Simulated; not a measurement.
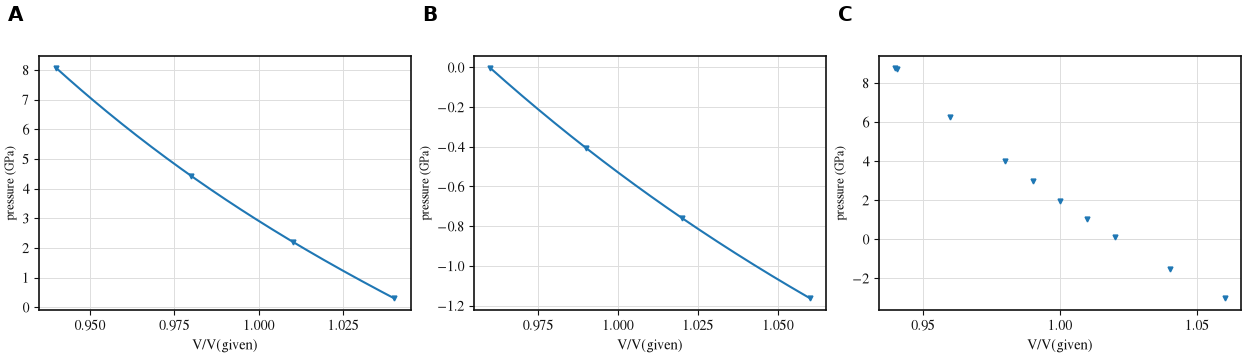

Each panel shows the pressure against V/V(given) for one of these solids: Ge, P6_3/mmc (No. 194), 22.8 Å³/atom; Li, R-3m (No. 166), 21.1 Å³/atom; Si, Fd-3m (No. 227), 20.0 Å³/atom.

Calculation: periodic Kohn-Sham DFT of a crystal at fixed atoms, scaled to the stated factor times the given cell; pressure positive in compression, energy less spherical unpolarised free atoms. Level: PBE.

Question: Match the panels to the solids.

Answer: A is Ge (pressure from 0.301 GPa to 8.075 GPa); B is Li (pressure from −1.163 GPa to −0.002 GPa); C is Si (pressure from −3.0 GPa to 8.8 GPa).

For Ge, limits of the calculation: small gap, it may come from the mesh; the volumes run don't bracket the minimum of the energy, so any equilibrium value is extrapolated; the atomic fractions, and in a volume scan the shape, are frozen while scaling, which makes layered, chain and framework solids too stiff.

For Li, limits of the calculation: no gap: field gradients move with the k mesh; the volumes run don't bracket the minimum of the energy, so any equilibrium value is extrapolated; the atomic fractions, and in a volume scan the shape, are frozen while scaling, which makes layered, chain and framework solids too stiff.

Run times: 18 timed runs behind this (inputs of 2 to 4 atoms) needed 1.9 to 6.3 s of wall time each (median 2.9 s), on one thread of various Arm Neoverse and Intel Xeon processors. Launch command of the longest: `dft run input.yaml --threads 1 --pin off --max-ram 4096MiB --backend cpu --events-out ev --progress --plain --runs-dir out`. The hosts were shared, so the times are rough. The program was a development build.
